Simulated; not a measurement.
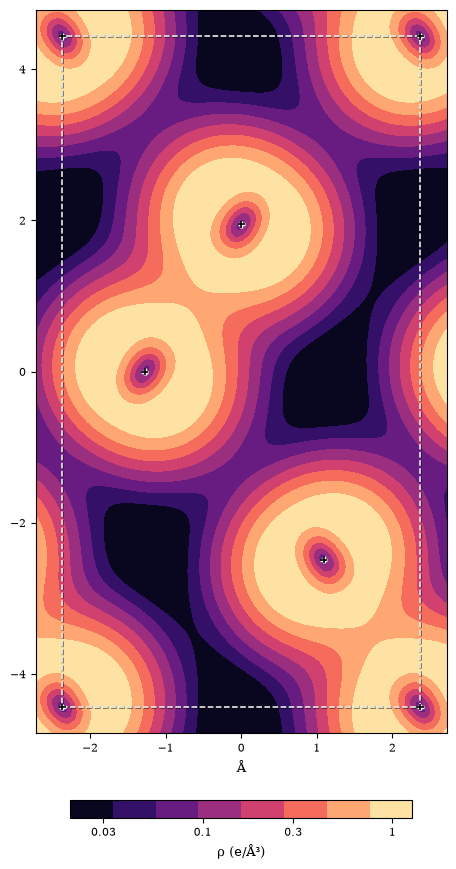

The valence charge density (pseudo) on a plane through atoms (crosses mark nuclei in the plane).

All numbers below come from Kohn-Sham DFT of a periodic cell, PBE, built-in PAW.

Candidates:
A. ZrO2, a = 5.06 Å, b = 5.06 Å, c = 5.06 Å, α = 90.00°, β = 90.00°, γ = 90.00°. Space group Fm-3m; a cell that goes back to a database of computed crystals (as listed there, or changed since), not necessarily the ambient phase; computed pressure about 9 GPa in this cell.
B. Br, a = 6.86 Å, b = 4.74 Å, c = 8.87 Å, α = 90.00°, β = 90.00°, γ = 90.00°. Space group Cmce.

### Which system is this?

Candidate B: Br on the (100) plane of the conventional cell, which holds Br. Br–Br (2.33 Å): ρ at the midpoint is about 0.69 e/Å³.

Timing: of two timed runs behind this (PBE single point; inputs of 3 to 4 atoms), the shorter needed 1.2 s of wall time and the longer 3.9 s, on one thread of Intel Xeon at 2.3 GHz. The hosts were shared, and the program was a development build.
